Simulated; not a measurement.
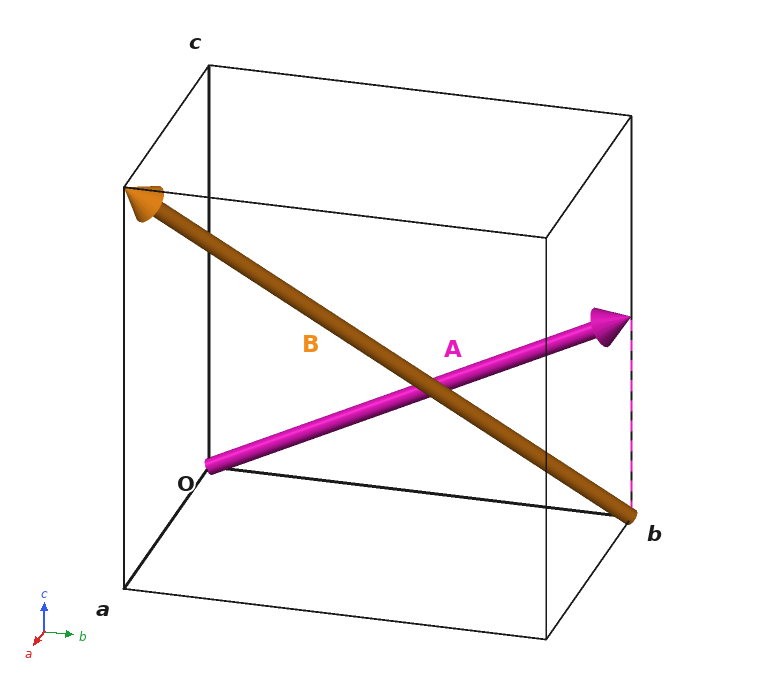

Each arrow starts at a corner of the unit cell and ends on its surface; where a tip isn't a corner, dashed lines run from it parallel to the axes. Crystal: KNbO3, a calculation's input that goes back to an entry of the Crystallography Open Database (an earlier step may have relaxed or displaced it). The drawing is computed from the coordinates (standard cell, symmetry found to 0.002 Å).

a = 3.971 Å, b = 5.697 Å, c = 5.720 Å, α = 90.00°, β = 90.00°, γ = 90.00°.

Which lattice directions are drawn?

Answer. Arrow A runs from (0, 0, 0) to (0, 1, 1/2), so [0 2 1]; Arrow B runs from (0, 1, 0) to (1, 0, 1), so [1 −1 1].

How long is the vector ua + vb + wc in each case, and what angles do the directions make?

Answer. A 12.749 Å; B 8.997 Å. A–B: 106.3°.

In No. 38, Amm2, how many directions are equivalent to A (Laue class mmm, both senses counted)?

Answer. 4.

Time and hardware: the PBEsol single point behind this (5 atoms in its input) took 18 s (wall time) on one thread (processor not recorded). The program was a development build.
